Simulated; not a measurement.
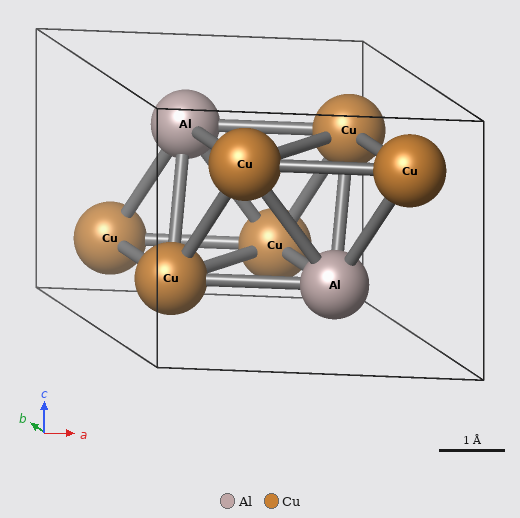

Figure 1. The structure (ball-and-stick view of the cell of the calculation, seen slightly off an axis). An atom can appear more than once, as a periodic image.

## AlCu3: phonon calculation

The run: phonon calculation of AlCu3 (P6₃/mmc, 8 atoms in the cell). Method and program: DFT LDA, scalar-relativistic, plane waves, PAW, no spin polarisation.

The structure derives from a Materials Project entry. It belongs to a series of runs on one base structure; here: phonons at rest.

**Output**
```
band count auto-derived: 73 (N_el = 120.0; filled up to band 60; 72 by the electrons, moments and atoms)
zone centre: on kpoints.mp_grid the ground state, and the responses unless they are solved on pairs of k-points, stand on 370 of the mesh's 1152 k-points, reduced under 2 symmetry operations, with k and −k counted as one. Each operation leaves every solved displacement unchanged or reverses it
Engine: dft, x86_64-unknown-linux-gnu
Pseudopotentials: kind: paw
Pseudopotential: Al, paw, valence charge 3, recommended cutoff 420 eV (normal), Al.paw
Pseudopotential: Cu, paw, valence charge 19, recommended cutoff 420 eV (normal), Cu.paw
Functional definition: SPW92
  exchange = slater_x
  correlation = pw_c
Crystal: 8 atoms, lattice volume = 92.375 Å³
Basis set: ecut = 420 eV, 1831 PW (Γ), exchange–correlation on 72×72×60 points (8 copies of the dense FFT grid, shifted against one another)
Bands: 73, of which v1, the nominal top of the filled ones, is band 60 counted from 1 (59 counted from 0)
Symmetry: 24 space group operations
k-points: 370 of 1152 (irreducible under 2 space group operations, time reversal used)
Non-local potential: Al, projectors of the file, l = 0: 2, l = 1: 2, l = 2: 1
Non-local potential: Cu, projectors of the file, l = 0: 3, l = 1: 2, l = 2: 3, l = 3: 1
PAW form: soft (Blöchl's): semilocal exchange-correlation on the pseudo side does not see the compensation charge
PAW frozen core: Al, regenerated for the run's functional, and the local potential with it (the file was generated under x = pbe(κ = 0.804, μ = 0.2195149727645171), c = pbe(β = 0.06672455060314922))
PAW frozen core: Cu, regenerated for the run's functional, and the local potential with it (the file was generated under x = pbe(κ = 0.804, μ = 0.2195149727645171), c = pbe(β = 0.06672455060314922))
PAW one-centre angular grid: Al, 110 points (default); XC on 64 Gauss nodes
PAW one-centre angular grid: Cu, 590 points (default); XC on 64 Gauss nodes
Initial density: superposition of atomic densities (neutral atoms: chi_scale 0, normalization atom), corrected by the library's trained network
Initial wavefunctions: pseudopotential atomic-orbital guess
Functional: x = slater, c = lda
SCF iter   1: F=—  HF=-40361.869273 eV  |F-HF|=—  |Δ(HF+E_count)|=         —  Δρ=1.66e-2  dr2=1.05e-1  ethr=1.77e-3  ⟨swp⟩=5.2  Hψ=97967  notcnv=0  defer=242
preconditioner: auto → Kerker (q_TF=auto, 2.850 Å⁻¹)  [metal: Δε(μ)=0.013 eV  Ē_g=9.468 eV  σ=0.150 eV  W_gap=0.02  n_scr=26 (ndim 8)  ℏωp=32.8 eV  f_vac=0.001  D(μ)=2.46/eV (n_scr^D=20)]
SCF iter   2: F=—  HF=-40361.839468 eV  |F-HF|=—  |Δ(HF+E_count)|=   2.98e-2  Δρ=2.29e-3  dr2=4.97e-3  ethr=8.73e-5  ⟨swp⟩=2.0  Hψ=46528  notcnv=0  defer=682
SCF iter   3: F=—  HF=-40361.838077 eV  |F-HF|=—  |Δ(HF+E_count)|=   1.39e-3  Δρ=2.09e-3  dr2=2.50e-3  ethr=4.14e-6  ⟨swp⟩=2.0  Hψ=34606  notcnv=0  defer=682
SCF iter   4: F=—  HF=-40361.837387 eV  |F-HF|=—  |Δ(HF+E_count)|=   6.90e-4  Δρ=3.79e-4  dr2=2.62e-4  ethr=2.08e-6  ⟨swp⟩=1.5  Hψ=27574  notcnv=0  defer=682
SCF iter   5: F=—  HF=-40361.837317 eV  |F-HF|=—  |Δ(HF+E_count)|=   7.04e-5  Δρ=6.98e-5  dr2=8.13e-6  ethr=2.18e-7  ⟨swp⟩=2.2  Hψ=39030  notcnv=0  defer=682
SCF iter   6: F=—  HF=-40361.837316 eV  |F-HF|=—  |Δ(HF+E_count)|=   6.58e-7  Δρ=3.07e-5  dr2=8.97e-7  ethr=6.78e-9  ⟨swp⟩=2.0  Hψ=39406  notcnv=0  defer=682
SCF iter   7: F=—  HF=-40361.837316 eV  |F-HF|=—  |Δ(HF+E_count)|=   1.31e-7  Δρ=1.19e-5  dr2=1.60e-7  ethr=7.47e-10  ⟨swp⟩=2.3  Hψ=49159  notcnv=0  defer=682
SCF iter   8: F=—  HF=-40361.837316 eV  |F-HF|=—  |Δ(HF+E_count)|=   4.15e-8  Δρ=2.09e-6  dr2=5.69e-9  ethr=1.33e-10  ⟨swp⟩=2.0  Hψ=39024  notcnv=0  defer=682
SCF iter   9: F=—  HF=-40361.837316 eV  |F-HF|=—  |Δ(HF+E_count)|=   2.25e-9  Δρ=6.03e-7  dr2=2.60e-10  ethr=4.74e-12  ⟨swp⟩=2.0  Hψ=39622  notcnv=0  defer=682
SCF iter  10: F=-40361.837316 eV  HF=-40361.837316 eV  |F-HF|=7.28e-12  |Δ(HF+E_count)|=  4.37e-11  Δρ=8.09e-8  dr2=5.38e-12  ethr=1.00e-12  ⟨swp⟩=8.5  Hψ=144579  notcnv=0
SCF 1 converged in 10 iterations: F = -40361.837316 eV  dr2 = 5.38e-12
  greatest PAW one-centre occupation: 1.000 electrons in one spin orbital (limit 2), on the Cu atom at site 6 (counted from 0), in its partial waves of l = 0
```

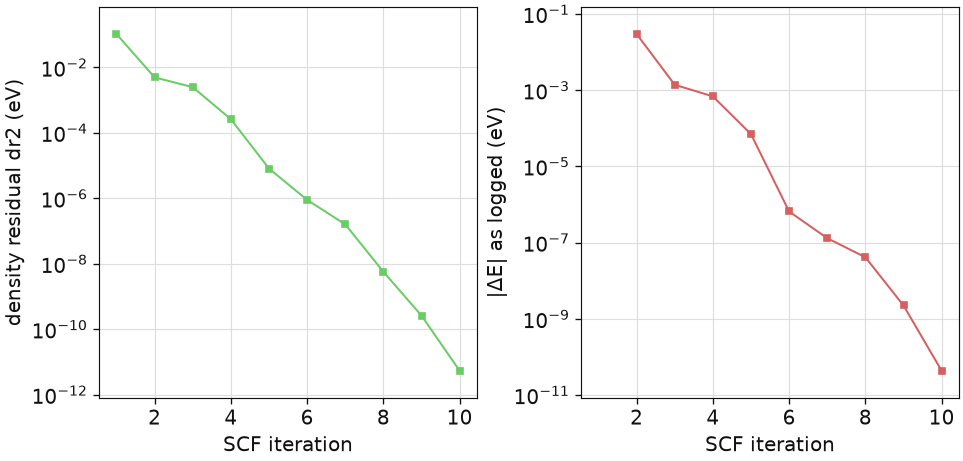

Figure 2. Convergence of the self-consistent field: density residual dr2 and size of the energy change against the SCF iteration. The residual falls at every step.

```
DFPT response loops at Γ: preconditioner auto → Kerker (q_TF=auto, 2.850 Å⁻¹) (partly filled bands, converged f_vac=0.001); β = 1.00, the filter's whole step (`scf.mixing.beta` (0.50) is not read by the response loops under this deck's `scf.mixing.preconditioner`; to damp them name `kerker` or `kerker_dos`, under which they read `scf.mixing.beta`, and type it under 1.00, their step now; both keys bind the ground state too); Broyden in place of MSR1
the response loops of the zone centre start from zero, take more passes and end by a threshold: the memory limit or budget leaves too little room for the subspace of the ground state's own states beside the solves, or none could be made (phonons.method)
SCF converged after 10 iterations
Free energy (F): -40361.837316 eV
Harris-Foulkes:  -40361.837316 eV  (|F-HF|=7.28e-12)
Internal energy: -40361.659252 eV  (E = F + TS)
E sigma→0 (E₀):  -40361.748284 eV
Entropy (-TS):   -0.178065 eV (-22.258 meV/atom)
Fermi energy:    15.918550 eV
--- Per-component energies (eV) ---
  E_band       = -2249.137286
  E_kinetic    = 1859.637906
  E_local      = -27611.925010  (includes V_loc(G=0)·N_el)
  E_nonlocal   = 2374.075754
  E_hartree    = 12295.910751
  E_xc         = -621.899571
  E_vxc        = -763.224357  (∫ρ·V_xc dr)
  E_paw        = -10434.849845  (= ΣΔE_a)
  E_vpaw       = -2699.524134  (= ΣTr[D̂ρ^β])
  E_aug_tail   = 0.001274  (compensation charges beyond the density's cutoff)
  E_ewald      = -18225.419903
  E_core_change = 2.809394  (= ΣΔE_core)
  E_smearing   = -0.178065  (= −TS)
  E_closure    = -0.000000  (closes the sum)
  Σ components = -40361.837316   (vs F -40361.837316, Δ=0.00e0)
--- Band table (eV; the first three rows and the last of 370) ---
  k-point 0: bands = ["-96.5566", "-96.5460", "-96.5460", "-96.5453", "-96.5404", "-96.5404", "-54.4115", "-54.4114", "-54.4114", "-54.4000", "-54.4000", "-54.3866", "-54.3817", "-54.3817", "-54.3749", "-54.3570", "-54.3566", "-54.3398", "-54.3398", "-54.3262", "-54.2919", "-54.2919", "-54.2878", "-54.2878", "4.8903", "9.3724", "10.4895", "10.4895", "10.5789", "10.6549", "10.6958", "10.9857", "10.9857", "11.3531", "11.3531", "11.4450", "11.4450", "12.0386", "12.0410", "12.0469", "12.1660", "12.1660", "12.3231", "12.3231", "12.7800", "12.7800", "12.8740", "12.8740", "13.0668", "13.0668", "13.0964", "13.0964", "13.2745", "13.5918", "13.6350", "13.6971", "14.0185", "14.5661", "14.5661", "15.1239", "15.8731", "15.8731", "17.6392", "20.8458", "21.7354", "21.7354", "21.8231", "21.8231", "22.9103", "23.2697", "23.2697", "24.1892", "24.6949"]
  k-point 1: bands = ["-96.5562", "-96.5458", "-96.5458", "-96.5457", "-96.5406", "-96.5406", "-54.4139", "-54.4139", "-54.4091", "-54.4021", "-54.4021", "-54.3855", "-54.3771", "-54.3771", "-54.3751", "-54.3581", "-54.3565", "-54.3397", "-54.3397", "-54.3285", "-54.2918", "-54.2918", "-54.2880", "-54.2880", "5.0320", "9.2870", "10.4351", "10.5201", "10.5201", "10.6210", "10.7798", "10.9951", "10.9951", "11.3479", "11.3479", "11.4108", "11.4108", "11.7175", "12.0916", "12.3254", "12.3254", "12.3899", "12.3899", "12.4289", "12.7566", "12.7637", "12.7637", "12.8162", "12.8162", "13.0955", "13.0955", "13.1322", "13.1322", "13.5405", "13.6171", "13.6937", "14.0575", "14.4829", "14.4829", "15.1835", "15.8199", "15.8199", "18.5350", "20.2794", "20.7173", "20.7173", "20.9789", "20.9789", "21.9831", "24.4443", "24.4443", "25.0260", "25.8150"]
  k-point 2: bands = ["-96.5550", "-96.5470", "-96.5452", "-96.5452", "-96.5412", "-96.5412", "-54.4179", "-54.4179", "-54.4073", "-54.4073", "-54.4025", "-54.3823", "-54.3761", "-54.3673", "-54.3673", "-54.3613", "-54.3559", "-54.3401", "-54.3401", "-54.3349", "-54.2914", "-54.2914", "-54.2885", "-54.2885", "5.4520", "8.9126", "10.0824", "10.4190", "10.5903", "10.5903", "10.9564", "10.9564", "11.0937", "11.3004", "11.3004", "11.5493", "11.5493", "11.5550", "12.1274", "12.2390", "12.3767", "12.3767", "12.6463", "12.6997", "12.6997", "12.7197", "12.7197", "12.8255", "12.8255", "13.1008", "13.1008", "13.3107", "13.3107", "13.3454", "13.6224", "13.6843", "14.2285", "14.2285", "14.2527", "15.2129", "15.6253", "15.6253", "19.3858", "19.5065", "19.5065", "19.7743", "19.7743", "20.3163", "20.8460", "26.0174", "26.0174", "26.7276", "27.7998"]
  k-point 369: bands = ["-96.5484", "-96.5484", "-96.5457", "-96.5457", "-96.5432", "-96.5432", "-54.4170", "-54.4170", "-54.4060", "-54.4060", "-54.3843", "-54.3843", "-54.3741", "-54.3741", "-54.3513", "-54.3513", "-54.3459", "-54.3459", "-54.3336", "-54.3336", "-54.3152", "-54.3152", "-54.2920", "-54.2920", "8.4525", "8.4525", "8.9471", "8.9471", "10.6729", "10.6729", "10.9231", "10.9231", "11.3570", "11.3570", "11.5718", "11.5718", "11.7086", "11.7086", "11.8599", "11.8599", "12.0310", "12.0310", "12.1509", "12.1509", "12.5962", "12.5962", "12.6396", "12.6396", "12.7455", "12.7455", "13.0231", "13.0231", "13.1310", "13.1310", "13.4861", "13.4861", "13.5260", "13.5260", "14.9770", "14.9770", "15.2553", "15.2553", "21.3251", "21.3251", "22.0924", "22.0924", "22.3398", "22.3398", "23.1176", "23.1176", "25.2068", "25.2068", "26.2870"]
--- Phonons (Γ-DFPT): 4 representative perturbations + reference, on 370 of 1152 k-points (Σ response iterations 34) ---
  k mesh reduced under 2 symmetry operations, with k and −k counted as one. Each operation leaves every solved displacement unchanged or reverses it
  ASR residual: 2.721e-4 → 0.000e0 eV/Å²; symmetrization residual: 1.038e-5 eV/Å²
  ASR residual per site (eV/Å²): 2.08e-5 2.08e-5 2.49e-4 2.49e-4 2.72e-4 2.49e-4 2.49e-4 2.72e-4
  Γ frequencies (cm⁻¹): 0.00 0.00 0.00 122.37 122.37 133.06 140.70 140.70 145.89 145.89 174.66 177.42 189.83 189.83 198.77 198.77 220.68 237.84 290.60 303.96 303.96 317.41 317.41 319.89
  non-analytic LO–TO correction: not included (Born effective charges unavailable; polar crystals: no LO–TO splitting at Γ)
```

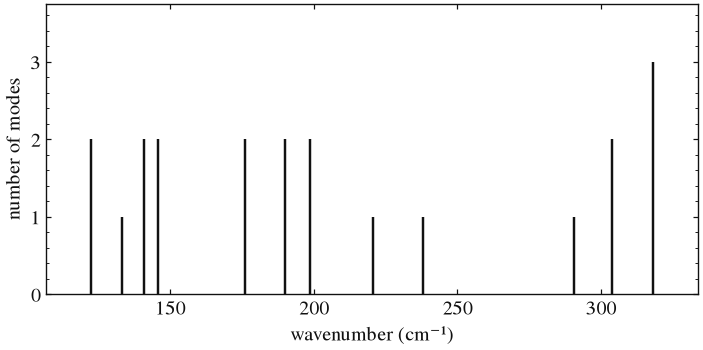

Figure 3. Optical phonons at the zone centre (no LO–TO term); neighbouring modes closer than 3 cm⁻¹ are counted in one stick. 21 modes from 122 to 320 cm⁻¹, none imaginary.

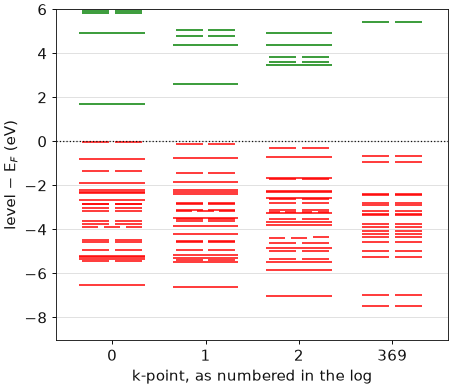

Figure 4. Kohn–Sham levels near the Fermi level (dotted) at the few k-points that the log prints; levels within 0.02 eV of each other stand side by side. The system is metallic on the full mesh.

The run was set up as follows.

**Input file**
```yaml
crystal:
  lattice:
    - [5.0834554864, 0.0, 0.0]
    - [-2.5417277432, 4.4024015902, 0.0]
    - [0.0, 0.0, 4.1276726782]
  atoms:
    - { symbol: Al, position: [0.6666666667, 0.3333333333, 0.25] }
    - { symbol: Al, position: [0.3333333333, 0.6666666667, 0.75] }
    - { symbol: Cu, position: [0.3303281459, 0.165164073, 0.75] }
    - { symbol: Cu, position: [0.834835927, 0.165164073, 0.75] }
    - { symbol: Cu, position: [0.834835927, 0.6696718541, 0.75] }
    - { symbol: Cu, position: [0.6696718541, 0.834835927, 0.25] }
    - { symbol: Cu, position: [0.165164073, 0.834835927, 0.25] }
    - { symbol: Cu, position: [0.165164073, 0.3303281459, 0.25] }
basis:
  ecutwfc: 420
kpoints:
  mp_grid: { grid: [12, 12, 8] }
hamiltonian:
  xc: lda
scf:
  occupations: { method: fermi_dirac, width: 0.15 }
output:
  eigenvalues: true
phonons:
  method: dfpt
  eigenvectors: true
```

Launched with:
```bash
dft run input.yaml --threads 2 --pin off --max-ram 6144MiB --backend cpu --events-out ev --progress --plain --runs-dir out
```

**Summary**

```csv
quantity,value
outcome,converged
space group (tolerance 0.01 Å),P6₃/mmc (194)
electrons treated,120
free energy,−40361.8373 eV
Fermi energy,15.919 eV
gap on the k-point mesh,none (metallic)
hardware,"2 threads of Oxide Virtual Turin-like (Zen 5), 32 GiB of memory available, shared host"
wall time,23 min (CPU time 44 min)
peak memory,5.1 GiB
```

Results are sensitive to the k-point mesh.
